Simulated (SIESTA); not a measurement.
**Energy of BaZrO$_{3}$ along an even scaling of the cell**

System: BaZrO$_{3}$ (Pm-3m, 5 atoms in the cell).
Method: Kohn-Sham DFT of a periodic cell, PBE, PseudoDojo 0.4 standard, converted to PSML, no spin polarisation (SIESTA 5.4.2).

The 7 runs differ only in the geometry, by an even scaling of the cell at fixed fractional positions. The structure derives from an entry of the Crystallography Open Database.

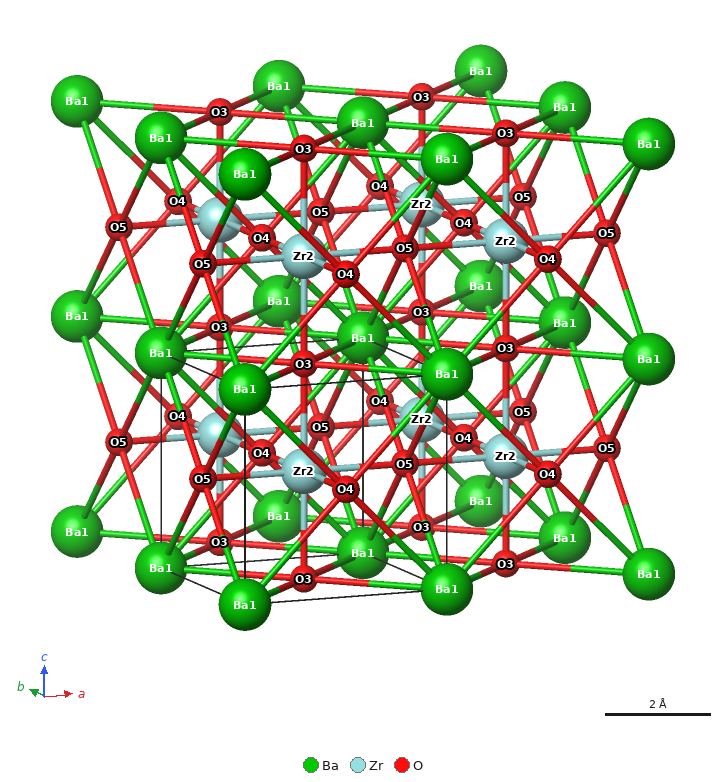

Figure 1. The structure of run 4 (ball-and-stick view of the cell of the calculation, repeated 2 × 2 × 2, seen slightly off an axis; atoms are numbered from 1 in the order of the input). An atom can appear more than once, as a periodic image.

## Input of run 4
```
SystemName                      BaZrO3
SystemLabel                     BaZrO3
NumberOfSpecies                 3
NumberOfAtoms                   5
%block ChemicalSpeciesLabel
  1  56 Ba
  2  40 Zr
  3   8 O
%endblock ChemicalSpeciesLabel

LatticeConstant                 1.0 Ang
%block LatticeVectors
     4.1913400000     0.0000000000     0.0000000000
     0.0000000000     4.1913400000     0.0000000000
     0.0000000000     0.0000000000     4.1913400000
%endblock LatticeVectors
AtomicCoordinatesFormat         Fractional
%block AtomicCoordinatesAndAtomicSpecies
     0.0000000000     0.0000000000     0.0000000000  1  Ba
     0.5000000000     0.5000000000     0.5000000000  2  Zr
     0.5000000000     0.5000000000     0.0000000000  3  O
     0.5000000000     0.0000000000     0.5000000000  3  O
     0.0000000000     0.5000000000     0.5000000000  3  O
%endblock AtomicCoordinatesAndAtomicSpecies

%block kgrid.MonkhorstPack
    6   0   0  0.0
    0   6   0  0.0
    0   0   6  0.0
%endblock kgrid.MonkhorstPack
XC.Functional                   GGA
XC.Authors                      PBE
PAO.BasisSize                   DZP
PAO.EnergyShift                 0.003 Ry
Mesh.Cutoff                     800 Ry
OccupationFunction              FD
ElectronicTemperature           0.05 eV
MaxSCFIterations                120
SCF.MustConverge                false
SCF.Mixer.Method                Pulay
SCF.Mixer.Weight                0.25
SCF.Mixer.History               8
SCF.DM.Tolerance                5.0e-05
SCF.H.Tolerance                 1.0e-03 eV
WriteForces                     true
Charge.Mulliken                 end
Charge.Hirshfeld                end
Charge.Voronoi                  end
SaveRho                         true
SaveElectrostaticPotential      true
%block PAO.Basis
  Ba 5
  n=5 0 2
    4.395 0.000
  n=6 0 2
    9.500 0.000
  n=5 1 2
    5.243 0.000
  n=6 1 1
    9.500
  n=5 2 1
    7.000
  Zr 5
  n=4 0 2
    3.497 0.000
  n=5 0 2
    9.041 0.000
  n=4 1 2
    4.057 0.000
  n=5 1 1
    9.041
  n=4 2 2
    7.356 0.000
%endblock PAO.Basis
```

Command:
```bash
siesta BaZrO3.fdf > BaZrO3.out 2>&1
```

Run 2 has the same physical settings and fractional positions; its lattice vectors (Å) are:
```
   4.134693    0.000000    0.000000
   0.000000    4.134693    0.000000
   0.000000    0.000000    4.134693
```

## Results, with one run withheld

```tsv
run	volume per atom (Å³)	free energy per atom, from the lowest run given (meV)	pressure (GPa)	gap on the mesh (eV)
1	13.843	85.62	19.72	3.13
2	14.137	?	?	?
3	14.432	30.13	10.85	3.05
4	14.726	13.70	7.09	3.01
5	15.021	3.90	3.65	2.97
6	15.315	0.00	0.59	2.93
7	15.610	1.45	−2.09	2.89
```

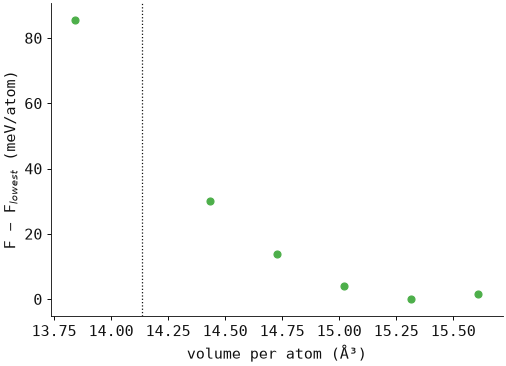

Figure 2. Free energy per atom of the runs given; the dotted line marks run 2.

What should run 2 give?

A cubic polynomial in V^(−2/3) (the Birch–Murnaghan form), fitted to the 6 runs given, misses them by at most 0.03 meV per atom. With x = V^(−2/3) − 0.16585 Å⁻², it reads F = 10.452 + 5119 x + 6.2215e+05 x² + 6.7835e+05 x³ (meV per atom). At run 2 it gives 53.86 meV per atom, and the run itself gives 53.81. The slope of the fit gives a pressure −dF/dV of 15.03 GPa there, and the run prints 15.03 GPa. The fit has its minimum at 15.378 Å³ per atom, where V d²F/dV² gives 149 GPa: the bulk modulus at this level, since symmetry fixes the shape and the positions. The gap on the mesh goes, without turning, from 3.13 eV in run 1 to 2.89 eV in run 7; run 2 has 3.09 eV. These are gaps of this functional on this mesh, which can miss the band edges; they aren't the measured gap.

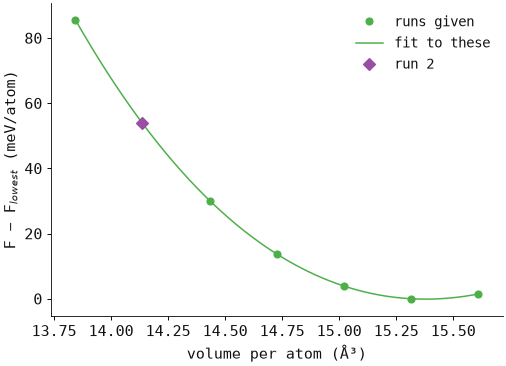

Figure 3. The fit and the withheld run.

## Some lines of the output (run 2)
```
[...]
outcell: Cell volume (Ang**3)        :     70.6854
stepf: Fermi-Dirac step function
siesta: Etot    =     -3490.251504
siesta: FreeEng =     -3490.251504
        iscf     Eharris(eV)        E_KS(eV)     FreeEng(eV)     dDmax    Ef(eV) dHmax(eV)
siesta: E_KS(eV) =            -3500.1504
siesta: E_KS - E_eggbox =     -3500.1504
siesta: Etot    =     -3500.150414
siesta: FreeEng =     -3500.150414
siesta:         Fermi =      -7.245284
siesta: Cell volume =         70.685431 Ang**3
    Orbital volume contribution        =           4.819307 eV
```

Notes: Points of doubt noted for this run: mulliken charges of long orbitals. With a small basis of atomic orbitals these values can differ much from converged plane-wave results.

Timing: 7 timed runs behind this (PBE single point; inputs of 5 atoms) needed 81 s to 1.7 min of wall time each (median 88 s), on one thread of Intel Xeon 6975P-C (Granite Rapids). Launch command of the longest: `siesta < BaZrO3.fdf > BaZrO3.out 2>&1`. The hosts were shared with other jobs.
